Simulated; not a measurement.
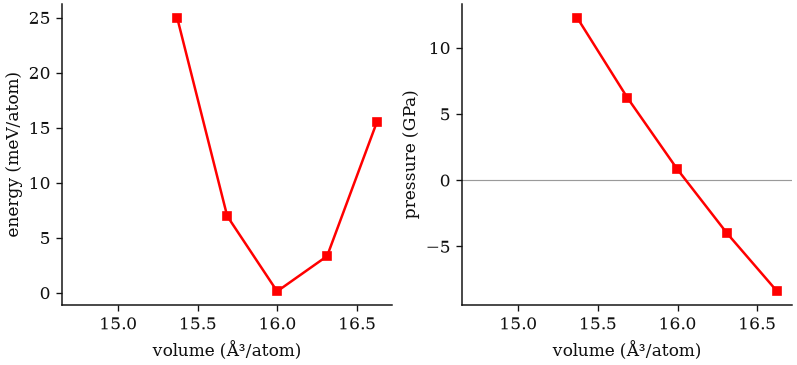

The plot gives the computed energy and pressure against volume for NbIr, space group P4/mmm (No. 123).

The given structure:
```cif
data_structure
_symmetry_space_group_name_H-M 'P 1'
_symmetry_Int_Tables_number 1
_cell_length_a 2.8503
_cell_length_b 2.8503
_cell_length_c 3.8610
_cell_angle_alpha 90.000
_cell_angle_beta 90.000
_cell_angle_gamma 90.000
_cell_volume 31.37
loop_
_atom_site_label
_atom_site_type_symbol
_atom_site_fract_x
_atom_site_fract_y
_atom_site_fract_z
_atom_site_occupancy
Ir1 Ir 0.00000 0.00000 0.00000 1
Nb1 Nb 0.50000 0.50000 0.50000 1
```

Computed with an electronic-structure code: plane-wave DFT, no spin polarisation; energies at scaled volumes of the given cell, shape and fractions fixed, counted from the fit's minimum, third-order Birch-Murnaghan fit. Level: PBE.

| setting | value |
| --- | --- |
| k mesh | 9×9×7 |
| occupations | Fermi–Dirac |
| smearing width | 0.05 eV |
| potentials | built-in PAW |
| wave cutoff | 420 eV |
| density cutoff | 1680 eV |

The points at volume 14.74 Å³/atom and 15.06 Å³/atom are left out of the plot. What values does the calculation give there?

```tsv
volume (Å³/atom)	energy (meV/atom)	pressure (GPa)
14.74	99.58	26.36
15.06	55.37	18.93
```

Keep in mind: the atomic fractions, and in a volume scan the shape, are frozen while scaling, which makes layered, chain and framework solids too stiff.

The PBE equation of state behind this (2 atoms in its input) took 7.7 s of wall time on 2 threads of Arm Neoverse V1. The host was shared, and the program was a development build.
